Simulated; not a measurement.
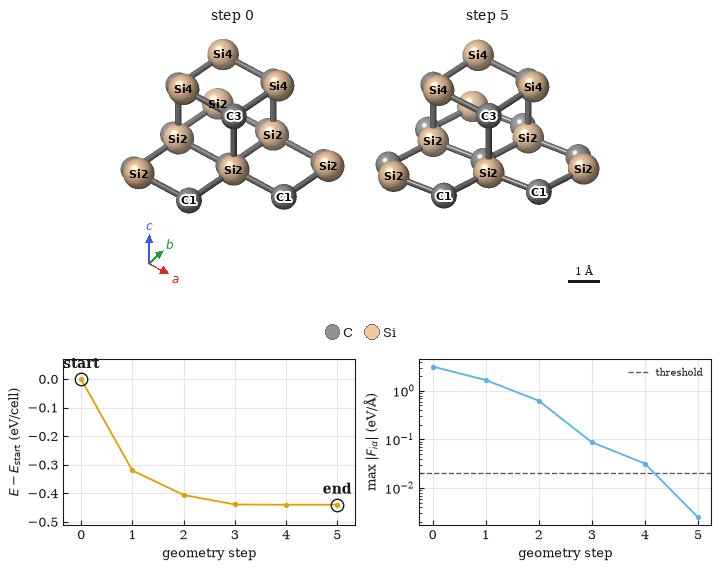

First and last geometry of a relaxation of a slab of composition SiC (cut from the F-43m phase), with the history of the run. Style: ball-and-stick. Shown: the atoms within 4.2 Å of the atom that moves most (axes of the 2 × 3 repeat of the cell, outlined in the plane, without the vacuum), from a free direction.

Case: (1 1 1) slab, atoms relaxed. The slab is the (1 1 1) face of SiC.

Method: DFT r2SCAN, scalar-relativistic, plane waves, PAW. (plane-wave cutoff 500 eV; k-point mesh 9 × 9 × 1; occupations gaussian; smearing width 0.05 eV; no spin polarisation; dipole correction; atoms relaxed in a fixed cell; force threshold 0.02 eV/Å; at most 60 steps)

> Did the run converge, and what did it change?

It converged. C1 moves most relative to the structure's centre: 0.17 Å along the normal (+c). By element the largest moves are C 0.17 Å, Si 0.09 Å. The cell stays as it was. Among the contacts that change: Si2–C3 1.886 → 2.001 Å, C1–Si2 1.886 → 1.815 Å, C3–Si4 1.886 → 1.870 Å. Among the angles between lasting bonds that change: C1–Si2–C3 109.5° → 101.5°, C1–Si2–C1 109.5° → 116.1°, Si2–C1–Si2 109.5° → 116.1°. After 5 geometry steps the energy has fallen by 0.440 eV per cell of the calculation. The largest force component goes from 3.2 to 0.0025 eV/Å. The run may lie on a higher electronic state than the lowest, so the end point isn't shown to be the ground-state structure.

```
step  E − E(0), meV/atom  largest force component, eV/Å
   0                0.00                         3.1699
   1              -31.97                         1.6700
   2              -40.54                         0.6278
   3              -43.88                         0.0876
   4              -43.96                         0.0319
   5              -43.97                         0.0025
```

Timing: a run of the r2SCAN relaxation behind this (10 atoms in its input) took 5.2 min on one thread of Arm Neoverse N1, with a peak memory of 0.83 GiB. Launch command: `dft run input.yaml --threads 1 --pin off --max-ram 2560MiB --backend cpu --events-out ev --progress --plain --runs-dir out`. The host was shared, so the time is rough. The program was a development build.
